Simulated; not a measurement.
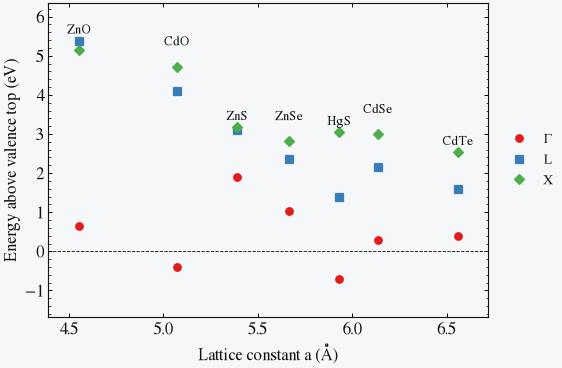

Lowest conduction level at each named k point, counted from the valence-band top at Γ, for seven zincblende crystals against the lattice constant, each in a cell relaxed with r2SCAN. A negative value at Γ means that the s-like level, then filled, lies under the p-like triplet: the bands are inverted and there is no gap. All by the program with LDA, without spin-orbit coupling, no moments; potentials: built-in PAW set.

Q: Does the value at Γ follow the lattice constant?

A: No: there is no clear trend (correlation −0.15). More than one element changes from compound to compound, so size isn't the only cause. The lowest value is −0.72 eV (HgS) and the highest 1.90 eV (ZnS).

Q: With the valence top at Γ, which of these have their lowest conduction level there too?

A: ZnO, ZnS, ZnSe, CdSe and CdTe (direct among these points). CdO and HgS are inverted, with no gap.

| compound | a (Å) | k mesh | Γ (eV) | L (eV) | X (eV) |
| --- | --- | --- | --- | --- | --- |
| ZnO | 4.553 | 10×10×10 | 0.64 | 5.38 | 5.14 |
| CdO | 5.071 | 8×8×8 | −0.41 | 4.11 | 4.72 |
| ZnS | 5.388 | 8×8×8 | 1.90 | 3.10 | 3.17 |
| ZnSe | 5.665 | 8×8×8 | 1.04 | 2.36 | 2.81 |
| HgS | 5.930 | 8×8×8 | −0.72 | 1.40 | 3.04 |
| CdSe | 6.136 | 8×8×8 | 0.28 | 2.14 | 2.99 |
| CdTe | 6.560 | 6×6×6 | 0.40 | 1.60 | 2.53 |

The PAW data sets were made with another functional. Spin-orbit coupling is left out, which matters for Hg, Te and Se. LDA, GGA and most meta-GGA functionals understate gaps. The usual form of ZnO is wurtzite. The usual form of CdO is rocksalt. The usual form of HgS is cinnabar. The usual form of CdSe is wurtzite, though both occur. Semilocal functionals understate gaps, so an inversion may be the functional's error. Whether the bands of zincblende HgS are inverted is disputed; GW and measurements point to a positive gap.

Timing: 7 timed runs behind this (LDA single point; inputs of 2 atoms) needed 1.2 to 2.9 s of wall time each (median 1.7 s), on 2 threads of various AMD EPYC and Arm Neoverse processors (where recorded). Launch command: `dft run input.yaml --threads 2 --pin off --max-ram 2211MiB --backend cpu --events-out ev --progress --plain --runs-dir out`. Some hosts were shared with other jobs. The program was a development build.
